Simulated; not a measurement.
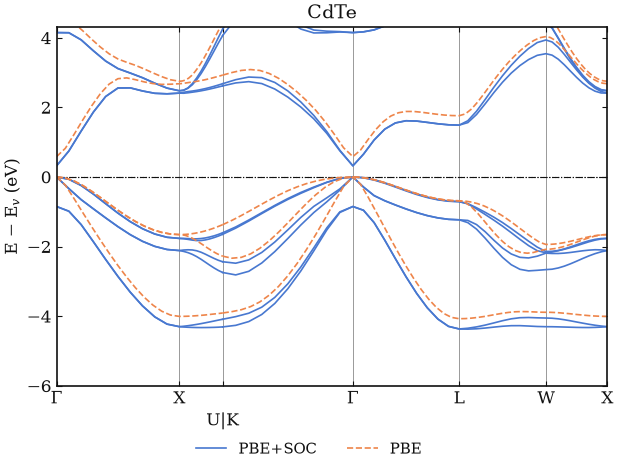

Band structures of CdTe, space group F-43m, 2 atoms in the cell, by two methods on the same cell. Each is counted from its own valence-band top.

**What changes from one method to the other?**

PBE+SOC gives a gap of 0.32 eV along the path and PBE gives a gap of 0.58 eV along the path.

Settings. PBE+SOC: DFT PBE, spin-orbit coupling, plane waves, PAW, 10×10×10 k mesh, 420 eV cutoff, Gaussian smearing of 0.02 eV. PBE: DFT PBE, scalar-relativistic, plane waves, PAW, no spin polarisation, 10×10×10 k mesh, 420 eV cutoff.

Run times: of two timed runs behind this, the shorter needed 91 s of wall time and the longer 1.7 min, on one thread of Intel Xeon at 2.5 GHz (Skylake/Cascade Lake). Shared hosts; development build.
